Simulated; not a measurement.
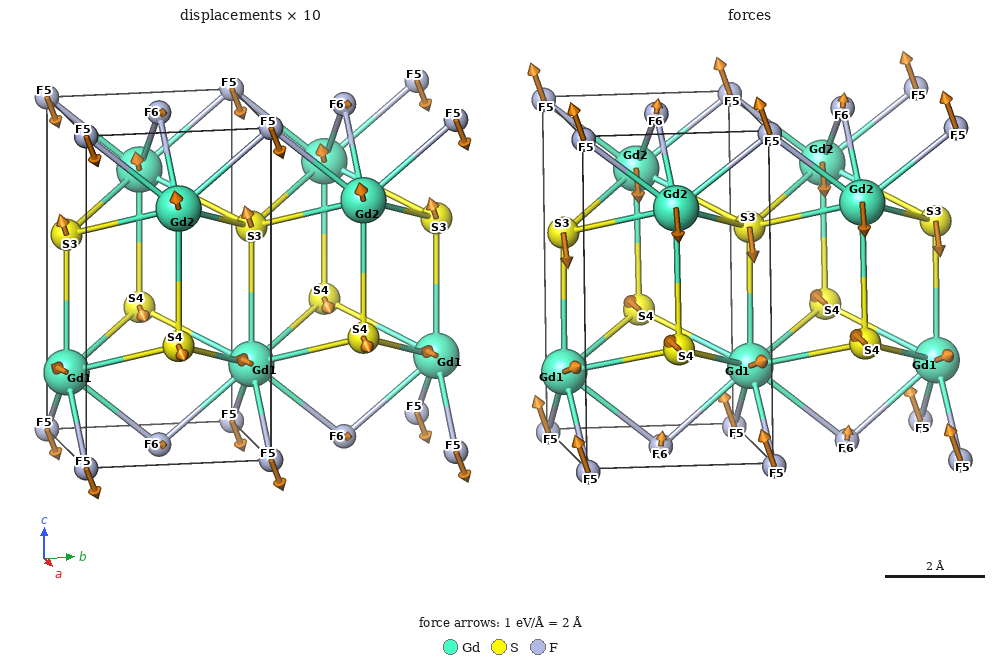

Left: crystalline GdSF (built on the GdSF-type type), with orange arrows for the displacements applied to it (without the part that the change of the cell carries along). Right: the displaced structure with the computed forces. Besides, the cell is strained by +1.8 % along [1 2 −1], +1.4 % roughly along [3 −1 0], −1.0 % along [0 3 2] (volume +2.2 %). A ball-and-stick model of the cell of the calculation, repeated 1 × 2 × 1 with one cell outlined, seen slightly off an axis.

Theory: DFT PBE, scalar-relativistic, plane waves, PAW. Settings: plane-wave cutoff 420 eV; k-point mesh 8 × 8 × 4; occupations gaussian; smearing width 0.05 eV; collinear spin.

### Describe the distortion and the response.

Atoms are displaced by up to 0.08 Å (root mean square over those that move 0.06 Å) relative to the cell: F5 0.08 Å along [−2 2 −3], Gd1 0.05 Å roughly along [−2 −1 0], S4 0.06 Å roughly along [3 0 −1]. No relaxation follows. It costs 13.7 meV per atom. Pressure: 0.0 GPa before, −1.6 GPa after. The principal stresses (compression positive) are −0.1 GPa along [0 3 2], −2.0 GPa roughly along a, −2.7 GPa roughly along [1 3 −1]. The largest force is 0.46 eV/Å, on F5, along [1 −2 3]. The forces mostly point back along the displacements (cosine −0.92). The absolute magnetisation per cell goes from 14.04 to 14.03 μB (net moment 14.00 and 14.00 μB). Some distances before and after: F–Gd 2.498 → 2.436 to 2.593 Å, Gd–S 2.858 → 2.806 to 2.951 Å. The space group (tolerance 0.01 Å) goes from P4/nmm (No. 129) to P1 (No. 1).

Wall-clock times with 6 atoms in the input: PBE cell relaxation, 55 s; PBE single point, 1.9 min. They ran on 4 threads of Arm Neoverse V2. Launch command: `dft run input.yaml --threads 4 --pin off --max-ram 8192MiB --backend cpu --events-out ev --progress --plain --runs-dir out`. This isn't a like-for-like benchmark. The hosts were shared, and the program was a development build.
